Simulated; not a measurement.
**Geometry relaxation, with input and output: MoTe₂ (part 1 of 2)**

The run: geometry relaxation of MoTe₂ (slab, 9 atoms in the cell). Method and program: DFT PBE+D3(BJ), scalar-relativistic, plane waves, PAW, no spin polarisation.

The structure derives from an entry of the Crystallography Open Database.

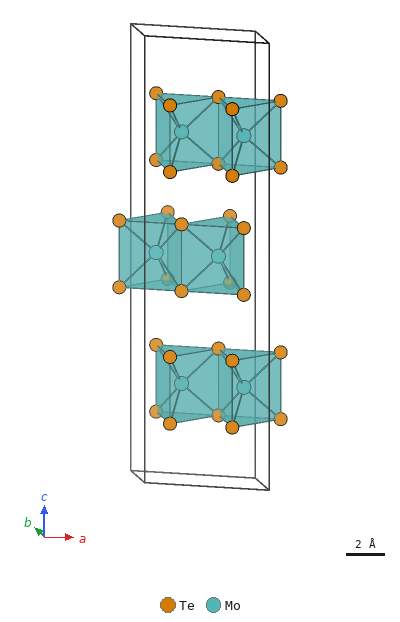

The input geometry (polyhedral view of the 2 × 1 repeat of the cell, with the vacuum cut short, seen slightly off an axis; polyhedra are completed across the faces of the cell).

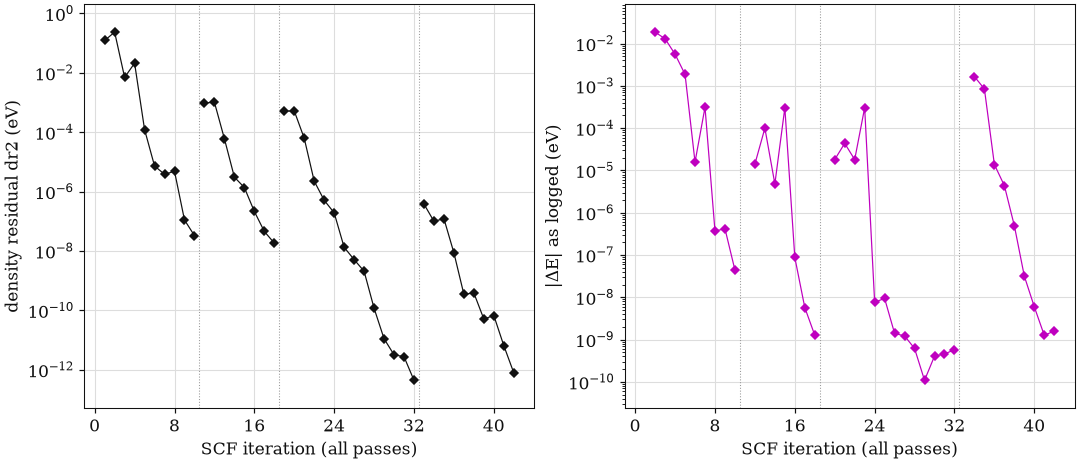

Convergence of the self-consistent field: density residual dr2 and size of the energy change against the SCF iteration. The dotted lines part the SCF passes of the relaxation: geometry steps, rejected trials and re-solves on a re-selected basis. The passes take 10, 8, 14 and 10 iterations.

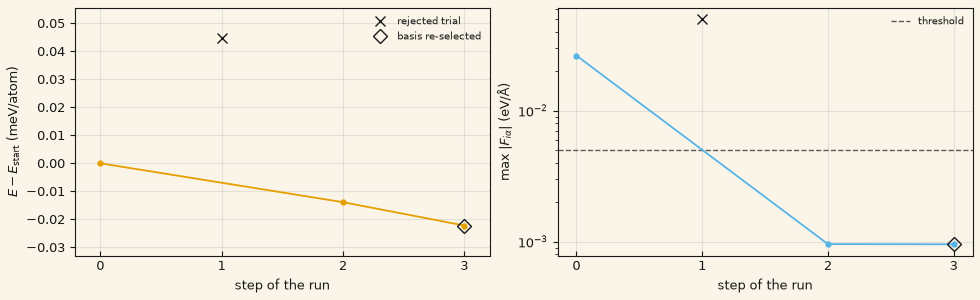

Progress of the relaxation, step by step (the first geometry is step 0 here and step 1 in the log). No atom moves by more than 0.005 Å relative to the cell. After 2 geometry steps the energy has fallen by next to nothing (0.0 meV per atom). Largest force component: 0.026 eV/Å at the start, 0.00096 eV/Å at the end. The line search rejected the trial step at point 1 (counted from 0) and went back. A last SCF at the same geometry on a re-selected plane-wave basis shifts the energy by next to nothing (0.0 meV per atom).

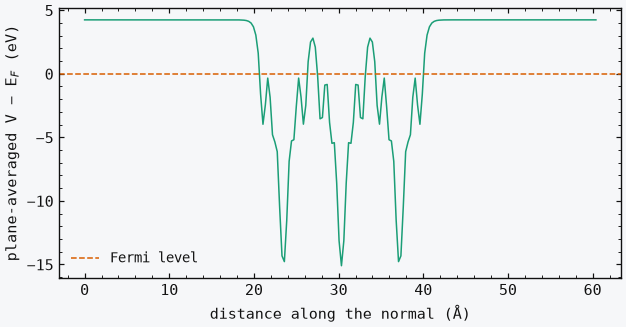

Plane average of the electrostatic potential energy of an electron across the cell, from the Fermi level. The vacuum level lies 4.24 eV above the Fermi level.

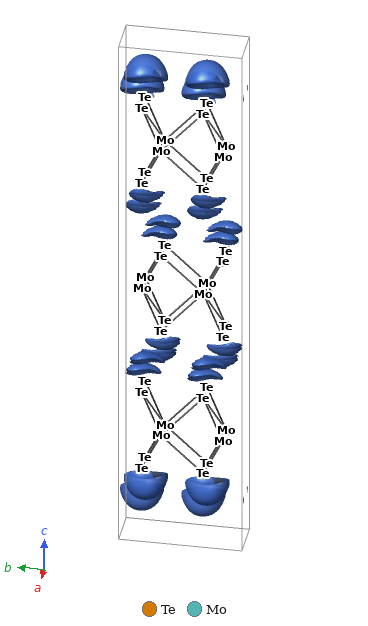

Isosurface of the ELF at 0.7 (blue), seen at an oblique angle. Core shells and regions of very low density are left out. Sticks mark near contacts. Counts are for one cell; the picture repeats the cell along the surface.  Values along some short contacts: Te–Mo (2.72 Å): the ELF is about 0.55 at the midpoint. The plotted fields are those of the smooth pseudo-waves, so they aren't physical inside the PAW spheres.

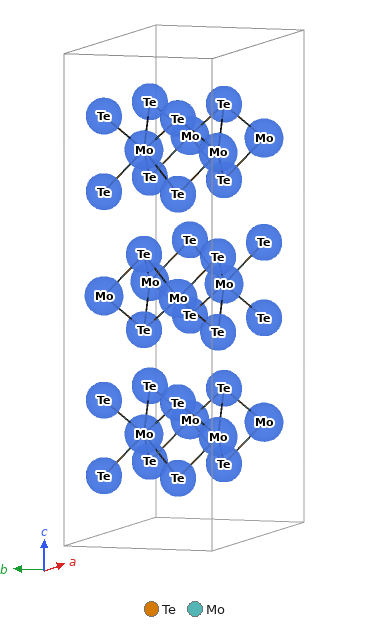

Isosurface of the valence pseudo-density at 1 e/Å³ (blue), seen at an oblique angle. Sticks mark near contacts. At this value the density breaks into separate islands; it holds about 65 % of the electrons treated as valence (semicore included). It is pinched off along the Te–Mo (2.72 Å) contacts. On the grid the lowest density along these lines, outside the cores, is 0.45 e/Å³ (Te–Mo, 2.72 Å).

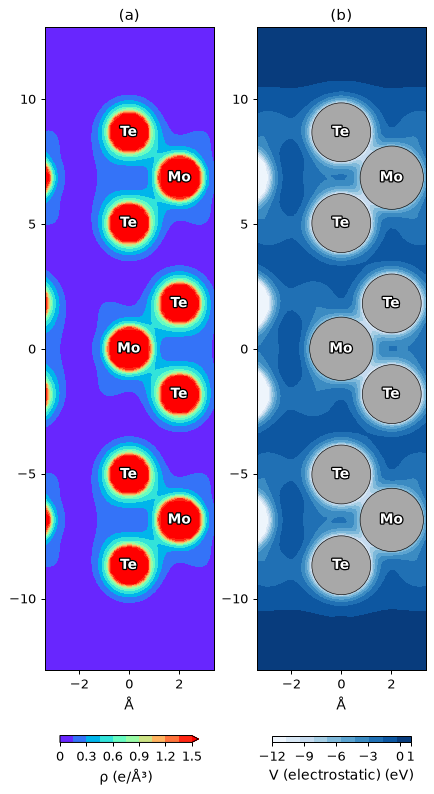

(a) valence pseudo-density; (b) electrostatic potential energy of an electron on the (110) plane of the calculation cell, a cut from vacuum to vacuum. Grey discs, where drawn, cover atomic cores. The plane passes through Te and Mo nuclei. Te–Mo (2.72 Å): ρ is about 0.45 e/Å³ halfway. The density dies away to nearly zero in the vacuum.

These pictures come from the run below.

The input:
```yaml
crystal:
  lattice:
    - [3.4963748204, 0.0, 0.0]
    - [-1.7481874102, 3.0279494156, 0.0]
    - [0.0, 0.0, 60.6737704938]
  atoms:
    - { symbol: Te, position: [0.3333333333, 0.6666666667, 0.3571303126] }
    - { symbol: Mo, position: [0.6666666667, 0.3333333333, 0.3870867684] }
    - { symbol: Te, position: [0.3333333333, 0.6666666667, 0.4170432241] }
    - { symbol: Te, position: [0.6666666667, 0.3333333333, 0.4700435443] }
    - { symbol: Mo, position: [0.3333333333, 0.6666666667, 0.5] }
    - { symbol: Te, position: [0.6666666667, 0.3333333333, 0.5299564557] }
    - { symbol: Te, position: [0.3333333333, 0.6666666667, 0.5829567759] }
    - { symbol: Mo, position: [0.6666666667, 0.3333333333, 0.6129132316] }
    - { symbol: Te, position: [0.3333333333, 0.6666666667, 0.6428696874] }
  periodic: [true, true, false]
basis:
  ecutwfc: 420
kpoints:
  mp_grid: { grid: [9, 9, 1] }
hamiltonian:
  xc: pbe
  dispersion: d3bj
scf:
  occupations: { method: gaussian, width: 0.02 }
output:
  forces: true
  stress: true
  eigenvalues: true
  write_density: true
  write_potential: true
  elf: true
  volumetric_format: npy
relax:
  adjacent_minimum: "off"
  f_tol: 0.005
  max_steps: 80
  cell: { stress_2d_tol: 0.02 }
```

Run as:
```bash
dft run input.yaml --threads 8 --pin off --max-ram 22528MiB --backend cpu --events-out ev --progress --plain --runs-dir out
```

The program's output:
```
Engine: dft, aarch64-unknown-linux-gnu
Pseudopotentials: kind: paw
Pseudopotential: Te, paw, valence charge 16, recommended cutoff 420 eV (normal), Te.paw
Pseudopotential: Mo, paw, valence charge 14, recommended cutoff 420 eV (normal), Mo.paw
Functional definition: PBE
  parameter kappa = 0.804
  parameter beta = 0.06672455060314922
  exchange = pbe_x(kappa = kappa, mu = beta*pi^2/3)
  correlation = pbe_c(beta = beta)
Crystal: 9 atoms, lattice volume = 642.344 Å³
Basis set: ecut = 420 eV, 12509 PW (Γ), exchange–correlation on 48×48×864 points (8 copies of the dense FFT grid, shifted against one another)
Bands: 83, of which v1, the nominal top of the filled ones, is band 69 counted from 1 (68 counted from 0)
Symmetry: 12 space group operations
Space group: P-6m2 (ITA 187), of the structure as read, at distance tolerance 8.6e-5 Å
k-points: 12 of 81 (time reversal used)
Non-local potential: Te, projectors of the file, l = 0: 2, l = 1: 2, l = 2: 2, l = 3: 2
Non-local potential: Mo, projectors of the file, l = 0: 3, l = 1: 2, l = 2: 2, l = 3: 1
PAW form: soft (Blöchl's): semilocal exchange-correlation on the pseudo side does not see the compensation charge
PAW one-centre angular grid: Te, 590 points (default); XC on 64 Gauss nodes
PAW one-centre angular grid: Mo, 590 points (default); XC on 64 Gauss nodes
Initial density: superposition of atomic densities (neutral atoms: chi_scale 0, normalization atom), corrected by the library's trained network
Initial wavefunctions: pseudopotential atomic-orbital guess
Functional: x = pbe(κ = 0.804, μ = 0.2195149727645171), c = pbe(β = 0.06672455060314922)
SCF iter   1: F=—  HF=-56754.526941 eV  |F-HF|=—  |Δ(HF+E_count)|=         —  Δρ=2.70e-3  dr2=1.23e-1  ethr=1.77e-3  ⟨swp⟩=13.9  Hψ=6021  notcnv=0  defer=3
preconditioner: auto → Resta (q_TF=auto, 2.111 Å⁻¹)  ε∞=3.2  [insulator: Δε(μ)=0.776 eV  Ē_g=7.207 eV  σ=0.020 eV  W_gap=1.00  n_scr=82 (ndim 8)  ℏωp=10.8 eV  f_vac=0.651  D(μ)=0.00/eV (n_scr^D=0)  ε∞_Penn≈3.2  vacuum switching on, ρ_ref=3.8e-3 e/Å³]
SCF iter   2: F=—  HF=-56754.545659 eV  |F-HF|=—  |Δ(HF+E_count)|=   1.87e-2  Δρ=1.96e-3  dr2=2.35e-1  ethr=8.94e-5  ⟨swp⟩=4.3  Hψ=2063  notcnv=0  defer=72
SCF iter   3: F=—  HF=-56754.532676 eV  |F-HF|=—  |Δ(HF+E_count)|=   1.30e-2  Δρ=1.17e-3  dr2=7.04e-3  ethr=8.94e-5  ⟨swp⟩=3.2  Hψ=1534  notcnv=0  defer=68
SCF iter   4: F=—  HF=-56754.538286 eV  |F-HF|=—  |Δ(HF+E_count)|=   5.61e-3  Δρ=9.04e-4  dr2=2.11e-2  ethr=5.10e-6  ⟨swp⟩=3.3  Hψ=1856  notcnv=0  defer=71
SCF iter   5: F=—  HF=-56754.536413 eV  |F-HF|=—  |Δ(HF+E_count)|=   1.87e-3  Δρ=9.40e-5  dr2=1.23e-4  ethr=5.10e-6  ⟨swp⟩=2.5  Hψ=1380  notcnv=0  defer=72
SCF iter   6: F=—  HF=-56754.536429 eV  |F-HF|=—  |Δ(HF+E_count)|=   1.58e-5  Δρ=3.79e-5  dr2=7.30e-6  ethr=8.92e-8  ⟨swp⟩=3.3  Hψ=2095  notcnv=0  defer=70
SCF iter   7: F=—  HF=-56754.536741 eV  |F-HF|=—  |Δ(HF+E_count)|=   3.12e-4  Δρ=1.81e-5  dr2=3.82e-6  ethr=5.29e-9  ⟨swp⟩=3.8  Hψ=2225  notcnv=0  defer=70
SCF iter   8: F=—  HF=-56754.536741 eV  |F-HF|=—  |Δ(HF+E_count)|=   3.68e-7  Δρ=1.65e-5  dr2=4.83e-6  ethr=2.77e-9  ⟨swp⟩=3.0  Hψ=1862  notcnv=0  defer=70
SCF iter   9: F=—  HF=-56754.536741 eV  |F-HF|=—  |Δ(HF+E_count)|=   4.19e-7  Δρ=3.28e-6  dr2=1.11e-7  ethr=2.77e-9  ⟨swp⟩=3.0  Hψ=1367  notcnv=0  defer=70
SCF iter  10: F=-56754.536741 eV  HF=-56754.536741 eV  |F-HF|=8.53e-9  |Δ(HF+E_count)|=   4.41e-8  Δρ=1.46e-6  dr2=3.29e-8  ethr=7.25e-11  ⟨swp⟩=28.1  Hψ=10767  notcnv=0
SCF 1 converged in 10 iterations: F = -56754.536741 eV  dr2 = 3.29e-8
  greatest PAW one-centre occupation: 0.998 electrons in one spin orbital (limit 2), on the Mo atom at site 4 (counted from 0), in its partial waves of l = 0
relax step   1: F+E_penalty+E_count = -56754.53674108 eV  Δ(F+E_penalty+E_count) = +0.000e0 eV  max|allowed force component| = 2.636e-2 eV/Å  Δτ_max = 0.0000 Å  P = +0.318 N/m  Ω = 642.344 Å³  fix = [c, alpha, beta]  reactions: c +0.000 N/m  (10 SCF iters, dr2 threshold 1.00e-7 eV, accepted)
Crystal: 9 atoms, lattice volume = 644.524 Å³
Basis set: ecut = 420 eV, 12557 PW (Γ), exchange–correlation on 48×48×864 points (8 copies of the dense FFT grid, shifted against one another)
Initial density: handed on by an earlier stage of this run
Initial wavefunctions: those handed on with the density
iter 1 solved again at ethr=6.67e-7 eV; its pass at ethr=3.10e-3 eV (dr2=9.20e-4 eV) is discarded
SCF iter   1: F=—  HF=-56754.536153 eV  |F-HF|=—  |Δ(HF+E_count)|=         —  Δρ=2.21e-4  dr2=9.64e-4  ethr=6.67e-7  ⟨swp⟩=4.0  Hψ=4870  notcnv=0
preconditioner: auto → Resta (q_TF=auto, 2.110 Å⁻¹)  ε∞=3.2  [insulator: Δε(μ)=0.804 eV  Ē_g=7.194 eV  σ=0.020 eV  W_gap=1.00  n_scr=82 (ndim 8)  ℏωp=10.7 eV  f_vac=0.651  D(μ)=0.00/eV (n_scr^D=0)  ε∞_Penn≈3.2  vacuum switching on, ρ_ref=3.8e-3 e/Å³]
SCF iter   2: F=—  HF=-56754.536139 eV  |F-HF|=—  |Δ(HF+E_count)|=   1.42e-5  Δρ=2.02e-4  dr2=1.02e-3  ethr=6.67e-7  ⟨swp⟩=3.1  Hψ=1475  notcnv=0
SCF iter   3: F=—  HF=-56754.536039 eV  |F-HF|=—  |Δ(HF+E_count)|=   1.00e-4  Δρ=8.45e-5  dr2=6.04e-5  ethr=6.67e-7  ⟨swp⟩=2.8  Hψ=1422  notcnv=0
SCF iter   4: F=—  HF=-56754.536034 eV  |F-HF|=—  |Δ(HF+E_count)|=   4.81e-6  Δρ=2.30e-5  dr2=3.08e-6  ethr=4.37e-8  ⟨swp⟩=3.7  Hψ=1798  notcnv=0
SCF iter   5: F=—  HF=-56754.536337 eV  |F-HF|=—  |Δ(HF+E_count)|=   3.02e-4  Δρ=8.38e-6  dr2=1.37e-6  ethr=2.23e-9  ⟨swp⟩=3.3  Hψ=2048  notcnv=0
SCF iter   6: F=—  HF=-56754.536337 eV  |F-HF|=—  |Δ(HF+E_count)|=   8.76e-8  Δρ=3.96e-6  dr2=2.15e-7  ethr=9.91e-10  ⟨swp⟩=2.9  Hψ=1389  notcnv=0
SCF iter   7: F=—  HF=-56754.536337 eV  |F-HF|=—  |Δ(HF+E_count)|=   5.73e-9  Δρ=1.30e-6  dr2=4.56e-8  ethr=3.15e-11  ⟨swp⟩=19.8  Hψ=9810  notcnv=0
SCF iter   8: F=-56754.536337 eV  HF=-56754.536337 eV  |F-HF|=1.64e-8  |Δ(HF+E_count)|=   1.27e-9  Δρ=9.90e-7  dr2=1.84e-8  ethr=3.15e-11  ⟨swp⟩=12.0  Hψ=6146  notcnv=0
SCF 2 converged in 8 iterations: F = -56754.536337 eV  dr2 = 1.84e-8
relax step   2: F+E_penalty+E_count = -56754.53633654 eV  Δ(F+E_penalty+E_count) = +4.045e-4 eV  max|allowed force component| = 5.032e-2 eV/Å  Δτ_max = 0.0045 Å  P = -0.388 N/m  Ω = 644.524 Å³  energy of the carried Pulay correction = -1.488e-4 eV  fix = [c, alpha, beta]  (8 SCF iters, dr2 threshold 4.34e-8 eV, rejected (line search))
Crystal: 9 atoms, lattice volume = 643.376 Å³
Basis set: ecut = 420 eV, 12545 PW (Γ), exchange–correlation on 48×48×864 points (8 copies of the dense FFT grid, shifted against one another)
iter 1 solved again at ethr=3.62e-7 eV; its pass at ethr=3.10e-3 eV (dr2=4.99e-4 eV) is discarded
SCF iter   1: F=—  HF=-56754.536641 eV  |F-HF|=—  |Δ(HF+E_count)|=         —  Δρ=2.01e-4  dr2=5.13e-4  ethr=3.62e-7  ⟨swp⟩=3.6  Hψ=4749  notcnv=0
preconditioner: auto → Resta (q_TF=auto, 2.111 Å⁻¹)  ε∞=3.2  [insulator: Δε(μ)=0.801 eV  Ē_g=7.203 eV  σ=0.020 eV  W_gap=1.00  n_scr=82 (ndim 8)  ℏωp=10.8 eV  f_vac=0.651  D(μ)=0.00/eV (n_scr^D=0)  ε∞_Penn≈3.2  vacuum switching on, ρ_ref=3.8e-3 e/Å³]
SCF iter   2: F=—  HF=-56754.536623 eV  |F-HF|=—  |Δ(HF+E_count)|=   1.81e-5  Δρ=1.44e-4  dr2=5.22e-4  ethr=3.62e-7  ⟨swp⟩=3.0  Hψ=1483  notcnv=0
SCF iter   3: F=—  HF=-56754.536579 eV  |F-HF|=—  |Δ(HF+E_count)|=   4.38e-5  Δρ=8.43e-5  dr2=6.26e-5  ethr=3.62e-7  ⟨swp⟩=2.8  Hψ=1502  notcnv=0
SCF iter   4: F=—  HF=-56754.536561 eV  |F-HF|=—  |Δ(HF+E_count)|=   1.81e-5  Δρ=2.37e-5  dr2=2.25e-6  ethr=4.53e-8  ⟨swp⟩=3.1  Hψ=1607  notcnv=0
SCF iter   5: F=—  HF=-56754.536866 eV  |F-HF|=—  |Δ(HF+E_count)|=   3.05e-4  Δρ=5.88e-6  dr2=5.11e-7  ethr=1.63e-9  ⟨swp⟩=3.2  Hψ=2112  notcnv=0
SCF iter   6: F=—  HF=-56754.536866 eV  |F-HF|=—  |Δ(HF+E_count)|=   7.68e-9  Δρ=3.46e-6  dr2=1.93e-7  ethr=3.70e-10  ⟨swp⟩=2.8  Hψ=1416  notcnv=0
SCF iter   7: F=—  HF=-56754.536866 eV  |F-HF|=—  |Δ(HF+E_count)|=   9.39e-9  Δρ=1.02e-6  dr2=1.33e-8  ethr=1.40e-10  ⟨swp⟩=2.5  Hψ=1391  notcnv=0
SCF iter   8: F=—  HF=-56754.536866 eV  |F-HF|=—  |Δ(HF+E_count)|=   1.40e-9  Δρ=5.70e-7  dr2=5.13e-9  ethr=9.66e-12  ⟨swp⟩=3.6  Hψ=2032  notcnv=0
SCF iter   9: F=—  HF=-56754.536866 eV  |F-HF|=—  |Δ(HF+E_count)|=   1.22e-9  Δρ=2.50e-7  dr2=2.08e-9  ethr=3.71e-12  ⟨swp⟩=2.8  Hψ=1266  notcnv=0
SCF iter  10: F=—  HF=-56754.536866 eV  |F-HF|=—  |Δ(HF+E_count)|=  6.18e-10  Δρ=9.29e-8  dr2=1.18e-10  ethr=1.51e-12  ⟨swp⟩=2.2  Hψ=1265  notcnv=0
SCF iter  11: F=—  HF=-56754.536866 eV  |F-HF|=—  |Δ(HF+E_count)|=  1.09e-10  Δρ=2.98e-8  dr2=1.11e-11  ethr=1.00e-12  ⟨swp⟩=1.8  Hψ=1062  notcnv=0
SCF iter  12: F=—  HF=-56754.536866 eV  |F-HF|=—  |Δ(HF+E_count)|=  4.07e-10  Δρ=1.74e-8  dr2=3.19e-12  ethr=1.00e-12  ⟨swp⟩=12.8  Hψ=6171  notcnv=0
SCF iter  13: F=—  HF=-56754.536866 eV  |F-HF|=—  |Δ(HF+E_count)|=  4.58e-10  Δρ=1.28e-8  dr2=2.75e-12  ethr=1.00e-12  ⟨swp⟩=7.4  Hψ=4499  notcnv=0
SCF iter  14: F=-56754.536866 eV  HF=-56754.536866 eV  |F-HF|=1.29e-9  |Δ(HF+E_count)|=  5.75e-10  Δρ=5.41e-9  dr2=4.41e-13  ethr=1.00e-12  ⟨swp⟩=5.8  Hψ=4484  notcnv=0
SCF 3 converged in 14 iterations: F = -56754.536866 eV  dr2 = 4.41e-13
relax step   3: F+E_penalty+E_count = -56754.53686590 eV  Δ(F+E_penalty+E_count) = -1.248e-4 eV  max|allowed force component| = 9.586e-4 eV/Å  Δτ_max = 0.0014 Å  P = -0.000 N/m  Ω = 643.376 Å³  energy of the carried Pulay correction = -7.051e-5 eV  fix = [c, alpha, beta]  reactions: c -0.000 N/m  (14 SCF iters, accepted)
Initial wavefunctions: pseudopotential atomic-orbital guess (no wavefunctions were taken with the density)
iter 1 solved again at ethr=9.10e-7 eV; its pass at ethr=3.10e-3 eV (dr2=1.26e-3 eV) is discarded
```

A run of the PBE+D3(BJ) cell relaxation behind this (9 atoms in its input) took 63 s of wall time on 8 threads of Arm Neoverse V2, with a peak memory of 2.3 GiB. The host was shared, and the program was a development build.
